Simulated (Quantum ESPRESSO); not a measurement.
Consider K$_{2}$S.

```
K S
1.0
     7.41388    0.00000    0.00000
     0.00000    7.41388    0.00000
     0.00000    0.00000    7.41388
K S
8 4
Direct
  0.25000 0.25000 0.25000
  0.75000 0.75000 0.25000
  0.75000 0.25000 0.75000
  0.25000 0.75000 0.75000
  0.75000 0.25000 0.25000
  0.25000 0.75000 0.25000
  0.25000 0.25000 0.75000
  0.75000 0.75000 0.75000
  0.00000 0.00000 0.00000
  0.50000 0.50000 0.00000
  0.50000 0.00000 0.50000
  0.00000 0.50000 0.50000
```

Space group Fm-3m; a structure from a database of computed crystals, not necessarily the ambient phase.

Level of theory: Quantum ESPRESSO, Kohn-Sham DFT of a periodic cell, PBEsol, GBRV 1.5 PBEsol.

Predict the valence pseudo-density between the atoms.

K–S (3.21 Å): ρ is about 0.11 e/Å³ halfway.

Does the calculation make it a metal, or give it a gap?

It is gapped, with a Kohn–Sham gap of 2.3 eV on the k-point mesh, an upper bound to the gap of this method.

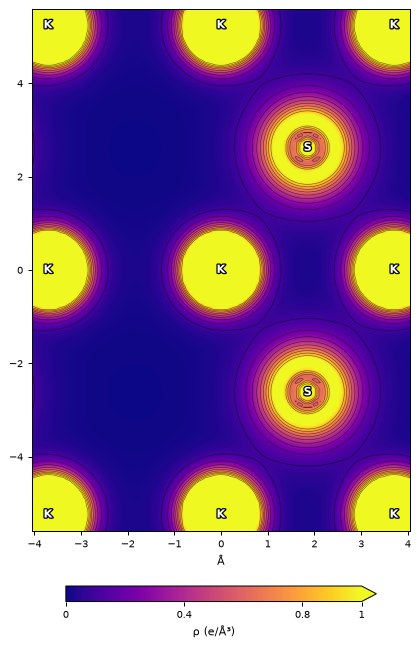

Computed valence pseudo-density on the (101) plane of the conventional cell. 

The density is the valence pseudo-density of a pseudopotential calculation; it isn't the true density close to the nuclei.

Time and hardware: the PBEsol single point behind this (3 atoms in its input) needed 31 s of wall time on 2 MPI ranks of Arm Neoverse V2. The host was shared with other jobs. The version of Quantum ESPRESSO was 7.5.
